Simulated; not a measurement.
Consider SnO2.

Input file:

```
crystal:
  lattice:
    - [4.7062003841, 0.0, 0.0]
    - [0.0, 4.7062003841, 0.0]
    - [0.0, 0.0, 3.1651134496]
  atoms:
    - { symbol: Sn, position: [0.5, 0.5, 0.5] }
    - { symbol: Sn, position: [0.0, 0.0, 0.0] }
    - { symbol: O, position: [0.8071, 0.1929, 0.5] }
    - { symbol: O, position: [0.6929, 0.6929, 0.0] }
    - { symbol: O, position: [0.1929, 0.8071, 0.5] }
    - { symbol: O, position: [0.3071, 0.3071, 0.0] }
hamiltonian:
  xc: pbe
  pseudopotentials: { kind: paw_fr }
magnetization:
  noncollinear: true
  spin_orbit: true
kpoints:
  mp_grid: { grid: [6, 6, 8] }
scf:
  occupations: { method: fermi_dirac, width: 0.05 }
output:
  forces: true
  stress: true
  eigenvalues: true
  write_density: true
  write_potential: true
  elf: true
  volumetric_format: npy
```

Launched as:

```sh
dft run input.yaml --threads 2 --pin off --max-ram 5120MiB --backend cpu --events-out ev --progress --plain --runs-dir out
```

Below, planes, directions and counts refer to the conventional cell (a = 4.71 Å, b = 4.71 Å, c = 3.17 Å, α = 90.00°, β = 90.00°, γ = 90.00°).

Space group P4₂/mnm; not relaxed (largest force 0.4 eV/Å); computed pressure about 16 GPa in this cell.

These are results of Kohn-Sham DFT of a periodic cell, PBE, spin-orbit coupling, built-in PAW, not measurements.

**What will maps of the valence pseudo-density and electron localisation function show?**

Sn–O (2.04 Å): the density is about 0.68 e/Å³ at the midpoint; the ELF peaks at about 0.80 in the valence shell of O, 0.6 Å from its nucleus, and is about 0.25 at the midpoint (no shared electron pair shows on this line).

**Metal or insulator at this level of theory?**

It is gapped, with a Kohn–Sham gap of 1.5 eV on the k-point mesh, an upper bound to the gap of this method.

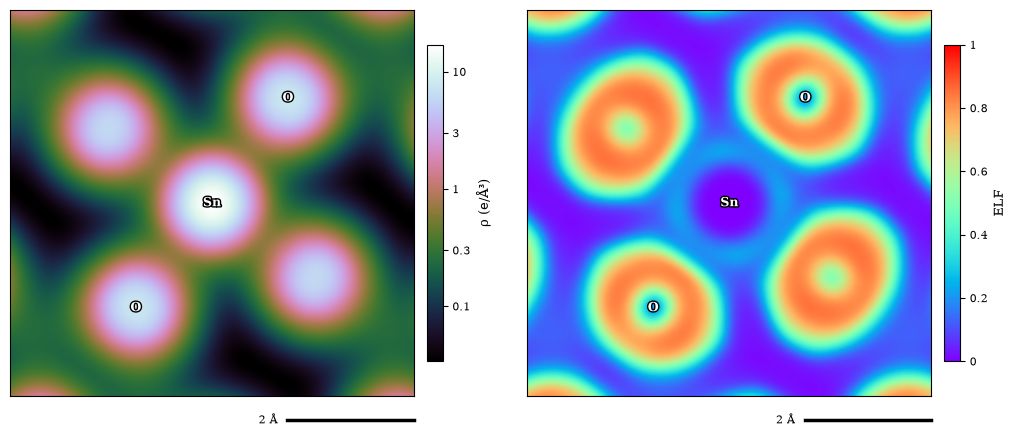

Computed valence pseudo-density and electron localisation function on the (111) plane of the conventional cell, in this order. Atoms just off the plane (O, 0.3 Å away) can leave unmarked features too.

In a PAW calculation such maps are meaningful between the atoms, not at the nuclei.

The PBE single point with spin-orbit coupling behind this (6 atoms in its input) took 82 s (wall time) on 2 threads of Intel Xeon at 2.5 GHz (Skylake/Cascade Lake), with a peak memory of 0.71 GiB. The host was shared, and the program was a development build.
